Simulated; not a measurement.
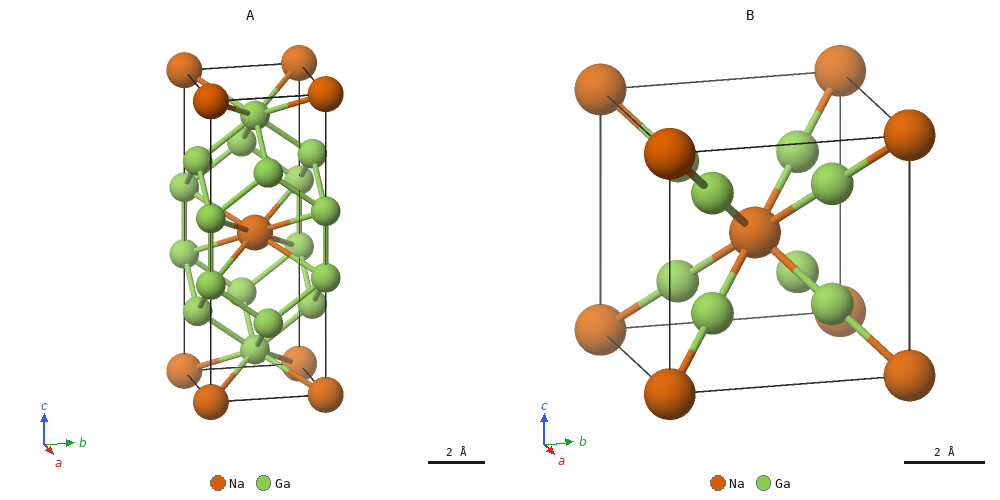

Two structures of NaGa4, each relaxed to rest (conventional cells in solid outline, small ones repeated, not to one scale). Method: DFT PBE, scalar-relativistic, plane waves, PAW, without spin polarisation.

### Characterise the two forms.

A: 10 atoms a cell on a body-centred tetragonal lattice, I4/mmm. B: 10 atoms a cell on a body-centred cubic lattice, Im-3m.

### A or B: which is lower in energy?

A is lower, by 573 meV/atom at this level of theory (energies at zero smearing). Volumes: A 20.7, B 24.8 Å³/atom.

One or both may be structure types tried for this composition rather than known phases.

Of two timed runs behind this (PBE cell relaxation), the shorter needed 61 s of wall time and the longer 2.5 min, on one thread of Arm Neoverse N1 (where recorded). Some shared hosts; development build.
